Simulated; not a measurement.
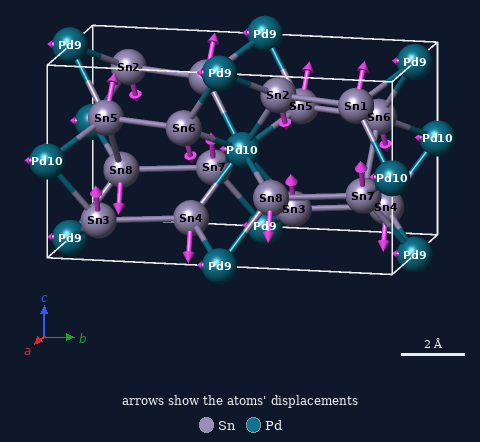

Lattice vibrations of a crystal of Sn₄Pd, at the zone centre. The optical levels lie at 44, 60, 63, 70, 77, 80, 81, 83, 85, 85, 88, 98, 98, 100, 100, 117, 119, 137, 139, 140, 144, 146, 154, 156, 160, 166, 169 cm⁻¹. One mode is drawn. Displacements are drawn as pink arrows; their common scale and sign are arbitrary. Style: ball-and-stick. Shown: the conventional cell (2 times the calculation's cell), slightly off an axis. Lengths and directions refer to the drawn axes.

Theory: DFT LDA, scalar-relativistic, plane waves, PAW. Settings: plane-wave cutoff 420 eV; k-point mesh 6 × 6 × 6; occupations fermi dirac; smearing width 0.15 eV; no spin polarisation.

The frequencies depend somewhat on the k-mesh and the smearing.

### Which of these frequencies is the drawn mode's?

The level at 85 cm⁻¹. This is the B₂u mode, optical level 10 of 27, counted from below, infrared-active by symmetry. The kinetic energy is shared as Sn 98 %, Pd 2 %. The crystal is a metal, so free carriers screen the infrared response.

The LDA phonon run behind this took 26 min (wall time) on 2 threads of Intel Xeon 6975P-C (Granite Rapids), with a peak memory of 5.1 GiB. Command: `dft run input.yaml --threads 2 --pin off --max-ram 6144MiB --backend cpu --events-out ev --progress --plain --runs-dir out`. The host was shared with other jobs. The program was a development build.
